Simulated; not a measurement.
**Si16O31 (charge +1): field-gradient calculation (part 4 of 4)**

Continued. System: Si16O31 (defect cell, 47 atoms in the cell, total charge +1). Method: DFT, PBE, plane waves, PAW, spin-polarised; cutoff 420 eV, 2×2×2 k-mesh, cold smearing of 0.001 eV, collinear spins. The structure derives from an entry of the Crystallography Open Database.

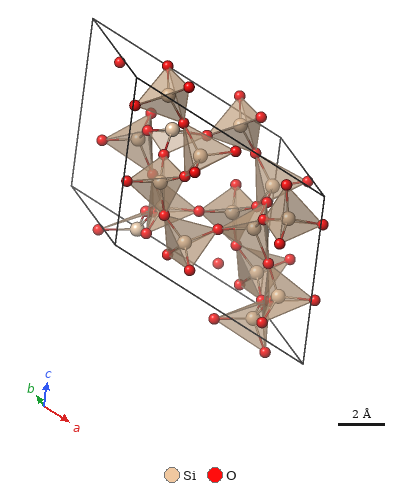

*The structure (polyhedral view of the reduced cell, seen slightly off an axis; polyhedra are completed across the faces of the cell).*

### Output, continued
```
  k-point 7 ↓: bands = ["-18.9882", "-18.8921", "-18.5189", "-18.4309", "-18.2377", "-18.1929", "-18.1445", "-18.0903", "-17.8238", "-17.7795", "-17.6877", "-17.5511", "-17.4489", "-17.2518", "-17.2237", "-17.1873", "-17.0010", "-16.9667", "-16.9300", "-16.7721", "-16.7326", "-16.6807", "-16.6354", "-16.5578", "-16.4960", "-16.4475", "-16.4023", "-16.3942", "-16.3026", "-16.2027", "-16.1573", "-8.9273", "-8.5767", "-7.8448", "-7.7537", "-7.5937", "-7.5346", "-7.5047", "-7.4833", "-6.5516",
      "-6.4095", "-6.3175", "-6.0785", "-6.0464", "-5.7566", "-5.3984", "-5.3737", "-5.3215", "-5.1694", "-5.1370", "-4.9227", "-4.7745", "-4.7701", "-4.6612", "-4.6372", "-4.6094", "-4.5654", "-4.5121", "-4.4609", "-4.4000", "-4.3235", "-4.2925", "-3.2621", "-2.9686", "-2.6710", "-2.5857", "-2.4516", "-2.4053", "-2.3448", "-2.2806", "-2.2413", "-2.1547", "-2.1390", "-2.0613", "-1.9312", "-1.8745", "-1.8340", "-1.8022", "-1.7744", "-1.7128",
      "-1.6986", "-1.6135", "-1.5726", "-1.5636", "-1.4915", "-1.4755", "-1.4291", "-1.3635", "-1.3456", "-1.2906", "-1.2535", "-1.2074", "-1.1885", "-1.1340", "-1.1203", "-1.0355", "-1.0193", "-0.9921", "-0.9454", "-0.9083", "-0.8105", "-0.7804", "-0.5732", "-0.4918", "-0.4566", "-0.4094", "-0.3138", "-0.2527", "-0.1855", "-0.1382", "-0.0779", "-0.0172", "-0.0005", "0.0646", "0.0990", "0.1645", "0.2186", "0.3612", "0.4128", "0.4938",
      "0.5853", "0.6243", "0.7414", "0.7623", "1.3781", "4.8239", "7.1122", "7.1743", "7.3693", "7.4187", "8.7910", "8.8183", "8.9350", "8.9901", "9.1249", "9.1779", "9.4887", "9.5917", "9.6300", "9.6711", "9.7501", "9.7929", "9.8442", "9.9311", "10.0421", "10.0562", "10.1428", "10.1983", "10.2930", "10.3815", "10.4010", "10.4672", "10.5285", "10.6180", "10.7517", "10.7867", "10.8589", "10.8993", "10.9723", "11.0502",
      "11.1198", "11.2246", "11.2395", "11.3059", "11.4483", "11.5055", "11.5480", "11.6217", "11.8107", "11.9508", "11.9769", "12.1175"]
--- Löwdin populations: 47 sites ---
  site symbol       q [e]    m [muB]
     0     Si      2.1606     0.0036
     1     Si      2.1667     0.0000
     2     Si      2.1672    -0.0000
     3     Si      2.4205     0.2786
     4     Si      2.1631    -0.0004
     5     Si      2.1659     0.0001
     6     Si      2.1592     0.0025
     7     Si      2.1675    -0.0000
     8     Si      2.1699     0.0011
     9     Si      2.1752    -0.0000
    10     Si      2.1749     0.0000
    11     Si      2.1658     0.0014
    12     Si      2.1747    -0.0000
    13     Si      2.1712     0.0041
    14     Si      2.4243     0.2605
    15     Si      2.1759    -0.0000
    16      O      6.7883     0.0145
    17      O      6.7993     0.0006
    18      O      6.7989     0.0001
    19      O      6.7483     0.0677
    20      O      6.7984     0.0006
    21      O      6.7966     0.0007
    22      O      6.7444     0.0552
    23      O      6.8004     0.0003
    24      O      6.7971     0.0009
    25      O      6.7846     0.0126
    26      O      6.7389     0.0601
    27      O      6.7952     0.0000
    28      O      6.7367     0.0561
    29      O      6.7965     0.0003
    30      O      6.7954     0.0005
    31      O      6.7939     0.0007
    32      O      6.7989     0.0003
    33      O      6.7927     0.0036
    34      O      6.7942     0.0034
    35      O      6.7963     0.0001
    36      O      6.7963     0.0011
    37      O      6.7976    -0.0000
    38      O      6.7989     0.0002
    39      O      6.8022     0.0009
    40      O      6.7849     0.0184
    41      O      6.7958     0.0007
    42      O      6.7948     0.0013
    43      O      6.7590     0.0518
    44      O      6.7996     0.0003
    45      O      6.7996     0.0004
    46      O      6.7622     0.0401
  spilling = 0.013702 (of n_electrons = 249.000000)
```

### File populations.tsv
```
# site	symbol	l	j	q_up	q_dn
# orbitals = lowdin
# n_electrons = 249.000000
# spilling = 0.013702
0	Si	0_3S	-	0.335106	0.334171
0	Si	1_3P	-	0.746996	0.744346
1	Si	0_3S	-	0.334929	0.334922
1	Si	1_3P	-	0.748406	0.748406
2	Si	0_3S	-	0.334880	0.334882
2	Si	1_3P	-	0.748720	0.748723
3	Si	0_3S	-	0.464729	0.356947
3	Si	1_3P	-	0.884823	0.714033
4	Si	0_3S	-	0.334679	0.334857
4	Si	1_3P	-	0.746667	0.746857
5	Si	0_3S	-	0.334754	0.334725
5	Si	1_3P	-	0.748219	0.748175
6	Si	0_3S	-	0.334557	0.333855
6	Si	1_3P	-	0.746300	0.744537
7	Si	0_3S	-	0.335003	0.335003
7	Si	1_3P	-	0.748755	0.748777
8	Si	0_3S	-	0.339479	0.339252
8	Si	1_3P	-	0.746000	0.745162
9	Si	0_3S	-	0.339887	0.339884
9	Si	1_3P	-	0.747695	0.747730
10	Si	0_3S	-	0.339737	0.339713
10	Si	1_3P	-	0.747750	0.747734
11	Si	0_3S	-	0.339924	0.339730
11	Si	1_3P	-	0.743666	0.742486
12	Si	0_3S	-	0.339948	0.339957
12	Si	1_3P	-	0.747396	0.747413
13	Si	0_3S	-	0.340434	0.339137
13	Si	1_3P	-	0.747232	0.744392
14	Si	0_3S	-	0.462445	0.362168
14	Si	1_3P	-	0.879986	0.719735
15	Si	0_3S	-	0.339942	0.339940
15	Si	1_3P	-	0.747990	0.747999
16	O	0_2S	-	0.797737	0.796915
16	O	1_2P	-	2.603664	2.589939
17	O	0_2S	-	0.797359	0.797342
17	O	1_2P	-	2.602556	2.602008
18	O	0_2S	-	0.797359	0.797359
18	O	1_2P	-	2.602149	2.602069
19	O	0_2S	-	0.802698	0.798361
19	O	1_2P	-	2.605319	2.541912
20	O	0_2S	-	0.797202	0.797242
20	O	1_2P	-	2.602339	2.601666
21	O	0_2S	-	0.797069	0.797096
21	O	1_2P	-	2.601537	2.600855
22	O	0_2S	-	0.802417	0.798757
22	O	1_2P	-	2.597431	2.545842
23	O	0_2S	-	0.797328	0.797324
23	O	1_2P	-	2.603003	2.602715
24	O	0_2S	-	0.796614	0.796556
24	O	1_2P	-	2.602388	2.601533
25	O	0_2S	-	0.797089	0.796501
25	O	1_2P	-	2.601541	2.589483
26	O	0_2S	-	0.803202	0.801212
26	O	1_2P	-	2.596270	2.538197
27	O	0_2S	-	0.796600	0.796600
27	O	1_2P	-	2.601022	2.600991
28	O	0_2S	-	0.802990	0.800418
28	O	1_2P	-	2.593379	2.539871
29	O	0_2S	-	0.796588	0.796582
29	O	1_2P	-	2.601815	2.601489
30	O	0_2S	-	0.796043	0.796100
30	O	1_2P	-	2.601882	2.601337
31	O	0_2S	-	0.796282	0.796329
31	O	1_2P	-	2.601008	2.600266
32	O	0_2S	-	0.792989	0.792980
32	O	1_2P	-	2.606594	2.606322
33	O	0_2S	-	0.793196	0.793170
33	O	1_2P	-	2.604973	2.601354
34	O	0_2S	-	0.793235	0.793207
34	O	1_2P	-	2.605545	2.602210
35	O	0_2S	-	0.792970	0.793004
35	O	1_2P	-	2.605222	2.605066
36	O	0_2S	-	0.792719	0.792753
36	O	1_2P	-	2.605976	2.604859
37	O	0_2S	-	0.792823	0.792871
37	O	1_2P	-	2.605971	2.605958
38	O	0_2S	-	0.792589	0.792648
38	O	1_2P	-	2.606949	2.606735
39	O	0_2S	-	0.793246	0.793188
39	O	1_2P	-	2.608290	2.607437
40	O	0_2S	-	0.793943	0.793107
40	O	1_2P	-	2.607693	2.590128
41	O	0_2S	-	0.793546	0.793563
41	O	1_2P	-	2.604678	2.603975
42	O	0_2S	-	0.793484	0.793488
42	O	1_2P	-	2.604603	2.603274
43	O	0_2S	-	0.796753	0.790243
43	O	1_2P	-	2.608663	2.563323
44	O	0_2S	-	0.793264	0.793264
44	O	1_2P	-	2.606692	2.606396
45	O	0_2S	-	0.793264	0.793262
45	O	1_2P	-	2.606727	2.606303
46	O	0_2S	-	0.795280	0.789689
46	O	1_2P	-	2.605836	2.571375
```

### File rho_z.tsv
```
# z_ang	rho[e/angstrom^3]	rho_spin[e/angstrom^3]
# format = dft-planar-average/11
# lattice	0.000000000	7.220000000	7.300000000
# lattice	7.090000000	0.000000000	7.300000000
# lattice	7.090000000	7.220000000	0.000000000
# sites	47
# site	14	3.367750000	3.415060000	3.416400000
# site	14	10.457750000	10.635060000	10.716400000
# site	14	7.267250000	11.024940000	7.066400000
# site	14	7.267250000	3.804940000	7.066400000
# site	14	10.812250000	7.025060000	7.533600000
# site	14	3.722250000	7.025060000	7.533600000
# site	14	6.912750000	7.414940000	11.183600000
# site	14	6.912750000	7.414940000	3.883600000
# site	14	5.161520000	5.350020000	5.358200000
# site	14	12.251520000	12.570020000	12.658200000
# site	14	5.473480000	9.089980000	9.008200000
# site	14	12.563480000	9.089980000	9.008200000
# site	14	9.018480000	8.960020000	5.591800000
# site	14	9.018480000	8.960020000	12.891800000
# site	14	8.706520000	5.479980000	9.241800000
# site	14	8.706520000	12.699980000	9.241800000
# site	8	4.261090000	4.512500000	4.365400000
# site	8	11.351090000	11.732500000	11.665400000
# site	8	6.373910000	9.927500000	8.015400000
# site	8	6.373910000	2.707500000	8.015400000
# site	8	9.918910000	8.122500000	6.584600000
# site	8	2.828910000	8.122500000	6.584600000
# site	8	7.806090000	6.317500000	10.234600000
# site	8	7.806090000	6.317500000	2.934600000
# site	8	7.749370000	8.050300000	5.029700000
# site	8	7.749370000	8.050300000	12.329700000
# site	8	9.975630000	6.389700000	8.679700000
# site	8	2.885630000	6.389700000	8.679700000
# site	8	6.430630000	4.440300000	5.920300000
# site	8	6.430630000	11.660300000	5.920300000
# site	8	4.204370000	2.779700000	2.270300000
# site	8	11.294370000	9.999700000	9.570300000
# site	8	7.827360000	12.165700000	8.000800000
# site	8	2.807640000	2.274300000	4.350800000
# site	8	9.897640000	9.494300000	11.650800000
# site	8	6.352640000	8.555700000	10.249200000
# site	8	6.352640000	8.555700000	2.949200000
# site	8	4.282360000	5.884300000	6.599200000
# site	8	11.372360000	5.884300000	6.599200000
# site	8	4.892100000	7.797600000	8.241700000
# site	8	11.982100000	7.797600000	8.241700000
# site	8	5.742900000	6.642400000	4.591700000
# site	8	5.742900000	6.642400000	11.891700000
# site	8	2.197900000	4.187600000	2.708300000
# site	8	9.287900000	11.407600000	10.008300000
# site	8	8.437100000	10.252400000	6.358300000
# site	8	8.437100000	3.032400000	6.358300000
0.000000	1.647093e-1	1.538893e-4
0.140543	2.040985e-1	2.157228e-4
0.281087	2.467938e-1	3.128686e-4
0.421630	2.828600e-1	4.517924e-4
0.562173	3.023907e-1	6.206251e-4
0.702716	2.997352e-1	7.986368e-4
0.843260	2.761573e-1	9.434438e-4
0.983803	2.386391e-1	9.836597e-4
1.124346	1.973652e-1	8.750550e-4
1.264889	1.616127e-1	6.535695e-4
1.405433	1.361922e-1	4.115509e-4
1.545976	1.228485e-1	2.398737e-4
1.686519	1.230012e-1	1.896426e-4
1.827063	1.387548e-1	2.789257e-4
1.967606	1.737938e-1	5.270573e-4
2.108149	2.309996e-1	9.658330e-4
2.248692	3.072321e-1	1.636638e-3
2.389236	3.937781e-1	2.558773e-3
2.529779	4.823875e-1	3.644127e-3
2.670322	5.674061e-1	4.687233e-3
2.810865	6.422022e-1	5.495117e-3
2.951409	6.978799e-1	6.001100e-3
3.091952	7.274845e-1	6.271738e-3
3.232495	7.283878e-1	6.451170e-3
3.373039	6.992856e-1	6.642430e-3
3.513582	6.396130e-1	6.753576e-3
3.654125	5.543922e-1	6.517494e-3
3.794668	4.557576e-1	5.783884e-3
3.935212	3.577188e-1	4.721757e-3
4.075755	2.712535e-1	3.632338e-3
4.216298	2.031588e-1	2.686999e-3
4.356841	1.559896e-1	1.920399e-3
4.497385	1.284563e-1	1.329371e-3
4.637928	1.171898e-1	9.037554e-4
4.778471	1.194988e-1	6.315700e-4
4.919015	1.351573e-1	5.077704e-4
5.059558	1.643971e-1	5.237087e-4
5.200101	2.040369e-1	6.515309e-4
5.340644	2.467328e-1	8.359066e-4
5.481188	2.826987e-1	9.804608e-4
5.621731	3.021894e-1	9.804956e-4
5.762274	2.996014e-1	8.216479e-4
5.902817	2.760897e-1	5.966575e-4
6.043361	2.385631e-1	3.965208e-4
6.183904	1.972263e-1	2.493913e-4
6.324447	1.614151e-1	1.521544e-4
6.464991	1.360041e-1	9.312570e-5
6.605534	1.227837e-1	5.705580e-5
6.746077	1.232087e-1	3.515689e-5
6.886620	1.393810e-1	2.432834e-5
7.027164	1.749792e-1	2.282586e-5
7.167707	2.329690e-1	3.098821e-5
7.308250	3.104487e-1	4.953902e-5
7.448793	3.991834e-1	7.787329e-5
7.589337	4.914647e-1	1.172294e-4
7.729880	5.821142e-1	1.696825e-4
7.870423	6.653427e-1	2.164179e-4
8.010966	7.330762e-1	2.109768e-4
8.151510	7.773276e-1	1.473520e-4
8.292053	7.920624e-1	1.074841e-4
8.432596	7.723537e-1	1.544341e-4
8.573140	7.156962e-1	2.285080e-4
8.713683	6.265825e-1	2.398318e-4
8.854226	5.176515e-1	1.881233e-4
8.994769	4.052143e-1	1.249667e-4
9.135313	3.041129e-1	7.800842e-5
9.275856	2.243019e-1	4.954907e-5
9.416399	1.690642e-1	3.791608e-5
9.556942	1.362294e-1	4.136321e-5
9.697486	1.215366e-1	5.625481e-5
9.838029	1.217288e-1	7.951702e-5
9.978572	1.361341e-1	1.113156e-4
```

### Summary

| quantity | value |
| --- | --- |
| outcome | converged |
| electrons treated | 249 |
| free energy | −27813.5479 eV |
| Fermi energy | 0.998 eV |
| gap on the k-point mesh | 0.22 eV |
| net moment of the cell | 1.00 μB |
| integrated absolute moment | 1.04 μB |
| pressure | 4.78 GPa |
| field gradient V_zz (10²¹ V/m²) | Si 3.09, Si 3.20, Si 3.26, Si 5.04, Si 2.95, Si 3.32, Si 3.95, Si 3.13 (the first 8 of 47 sites) |
| largest force (length of the vector) | 4.593 eV/Å |
| hardware | 4 threads of Arm Neoverse V2, 24 GiB of memory available, shared host |
| wall time | 93 s (CPU time 6.1 min) |
| peak memory | 3.5 GiB |

### Notes

Settings noted for this run: scf.occupations.method = "cold", scf.occupations.width = 0.001, accuracy = "medium", scf.mixing.algorithm = "anderson", scf.mixing.beta = 0.2, scf.mixing.ndim = 2. Warnings of the run: no lower state was ruled out.
